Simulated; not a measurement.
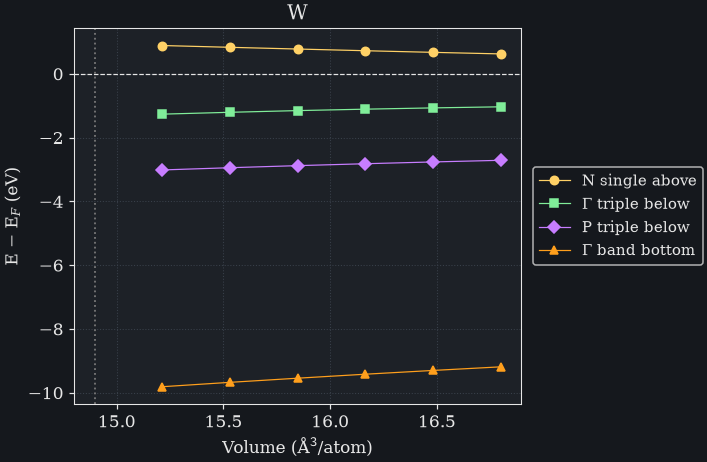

Levels at named k points against volume, from the Fermi level of each run. Each is named by its point, its degeneracy (spin aside) and its side of the Fermi level at the middle volume, where it is the nearest level on that side; the band bottom is the lowest valence level above the core-like shells. One run is left out (dotted line).

System: bcc W, space group Im-3m (No. 229), 1 atom in the primitive cell. The cell is scaled at fixed shape and fractional positions; at the middle volume, cubic a = 3.165 Å. PBE, built-in PAW, no spin polarisation, no spin-orbit coupling, 12×12×12 k mesh, 420 eV cutoff, Fermi-Dirac smearing of 0.05 eV.

```
       volume  N single above (eV)  Γ triple below (eV)  P triple below (eV)  Γ band bottom (eV)
15.21 Å³/atom                 0.89                −1.26                −3.01               −9.81
15.53 Å³/atom                 0.83                −1.21                −2.94               −9.68
15.85 Å³/atom                 0.78                −1.15                −2.88               −9.54
16.16 Å³/atom                 0.72                −1.11                −2.82               −9.42
16.48 Å³/atom                 0.67                −1.07                −2.76               −9.30
16.80 Å³/atom                 0.62                −1.03                −2.71               −9.19
```

Question: Estimate the levels at 14.90 Å³/atom.

Answer: Fits against the logarithm of the volume give +0.94 eV for N single above, −1.30 eV for Γ triple below, −3.07 eV for P triple below and −9.94 eV for Γ band bottom. The run gives +0.95, −1.33, −3.09 and −9.95 eV; the largest miss is 0.02 eV.

Question: How does the occupied bandwidth scale with volume?

Answer: The Fermi level lies 9.95 eV above the band bottom at the smallest volume and 9.19 eV at the largest, a power law of about V^−0.67.

Spin-orbit coupling is left out, which matters for W. The Fermi level is that of this mesh and smearing. The pressure runs from 28 to −11 GPa along the series.

Wall times: PBE band structure, 0.83 s on 2 threads of Arm Neoverse V2; PBE single point (6 runs), 0.75 to 1.1 s each on one thread of Intel Xeon at 2.3 GHz. Launch command of the longest: `dft run input.yaml --threads 1 --pin off --max-ram 3584MiB --backend cpu --events-out ev --progress --plain --runs-dir out`. Each time covers all that its run computed. The hosts were shared, so the times are rough. The program was a development build.
